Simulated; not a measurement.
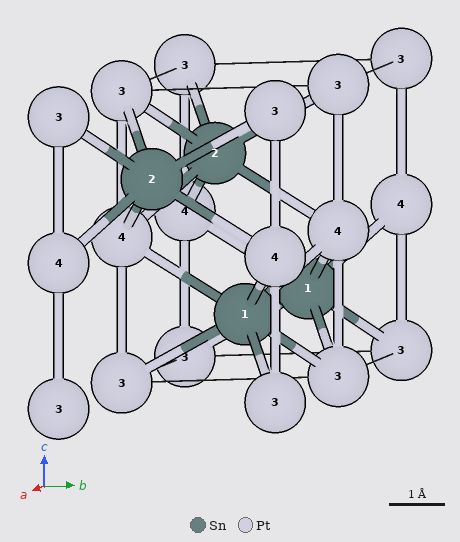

This is crystalline SnPt (set up in P6_3/mmc). Style: ball-and-stick. Shown: the cell of the calculation, repeated 2 × 1 × 1 with one cell outlined, slightly off an axis.

Method: DFT PBEsol, scalar-relativistic, plane waves, PAW. Settings: plane-wave cutoff 420 eV; k-point mesh 12 × 12 × 8; occupations gaussian; smearing width 0.1 eV; no spin polarisation.

Change: Every tin atom is replaced by magnesium, which gives MgPt. Cell and atoms are relaxed again (to zero pressure within 0.1 GPa, forces under 0.01 eV/Å).

The input:
```yaml
crystal:
  lattice:
    - [4.1443901045, 0.0, 0.0]
    - [-2.0721950523, 3.5891471137, 0.0]
    - [0.0, 0.0, 5.4659692502]
  atoms:
    - { symbol: Mg, position: [0.3333333333, 0.6666666667, 0.25] }
    - { symbol: Mg, position: [0.6666666667, 0.3333333333, 0.75] }
    - { symbol: Pt, position: [0.0, 0.0, 0.0] }
    - { symbol: Pt, position: [0.0, 0.0, 0.5] }
basis:
  ecutwfc: 420
kpoints:
  mp_grid: { grid: [12, 12, 8] }
hamiltonian:
  xc: pbesol
scf:
  occupations: { method: gaussian, width: 0.1 }
output:
  forces: true
  stress: true
  eigenvalues: true
relax:
  adjacent_minimum: "off"
  f_tol: 0.01
  max_steps: 60
  cell: { stress_tol: 0.1 }
```

Command:
```bash
dft run input.yaml --threads 1 --pin off --max-ram 2560MiB --backend cpu --events-out ev --progress --plain --runs-dir out
```

### What does the calculation give for the changed structure?

The volume per atom goes from 20.03 to 18.70 Å³. Cell: a = b 4.124 → 4.025 Å (−2.4 %), c 5.439 → 5.333 Å (−1.9 %). Volume −6.6 %. The space group stays P6_3/mmc (No. 194).

Drawn alike, the variant:

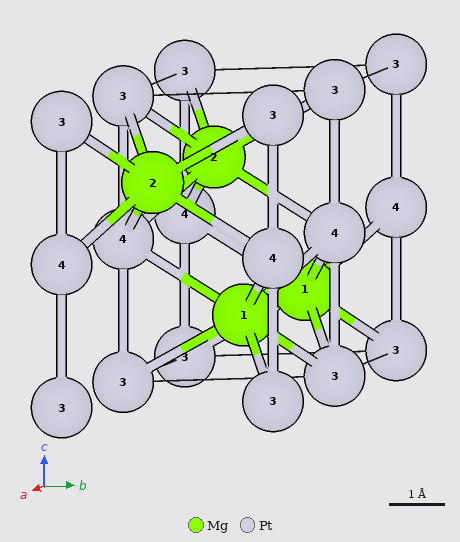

Timing: of two of the runs behind this (PBEsol cell relaxation; inputs of 4 atoms), the shorter needed 32 s of wall time and the longer 83 s, on one thread of Arm Neoverse V2 or virtual AMD Turin (Zen 5). The hosts were shared, and the program was a development build.
